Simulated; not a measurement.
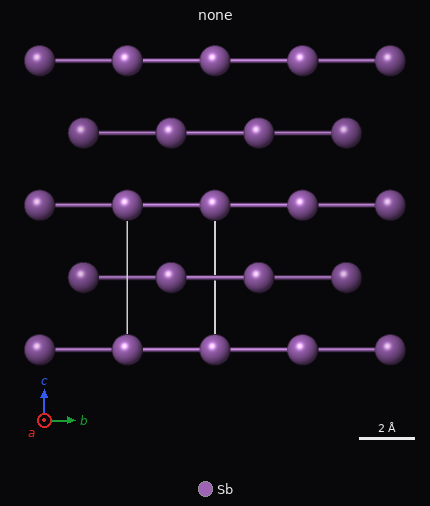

A crystal of Sb (set up in I4/mmm), relaxed (cell and atoms) with several dispersion corrections. The picture shows the result with none. Style: ball-and-stick. Shown: the conventional cell (2 times the calculation's cell), repeated 1 × 2 × 2 with one cell outlined, along the a axis. Lengths and directions refer to the drawn axes.

Computed with an electronic-structure code: PBE, built-in PAW. (plane-wave cutoff 420 eV; k-point mesh 12 × 12 × 12; occupations fermi-dirac; smearing width 0.05 eV; no spin polarisation; cell and atoms relaxed; force threshold 0.01 eV/Å)

```tsv
dispersion correction	volume (Å³/atom)	a (Å)	c (Å)
D3(BJ)-ATM	?	?	?
none	27.605	3.223	5.315
D3(BJ)	26.288	3.179	5.204
D4	26.311	3.178	5.209
```

> Estimate the missing row from the others, and compare with the calculation.

With D3(BJ)-ATM the volume falls between D4 (26.311) and none (27.605). The calculation gives 26.422 Å³/atom (a = 3.182 Å, c = 5.218 Å). In order of volume: D3(BJ) < D4 < D3(BJ)-ATM < none; the spread is 5.0 %.

Whether another phase lies lower wasn't checked.

Cost: 4 timed runs behind this took 9.4 to 11 s of wall time each, on 2 threads of Arm Neoverse V2. Of these: PBE+D3(BJ) cell relaxation, 9.5 s; PBE+D4 cell relaxation, 9.7 s; PBE cell relaxation, 11 s. The times give a sense of scale, and aren't a controlled comparison. The hosts were shared, and the program was a development build.
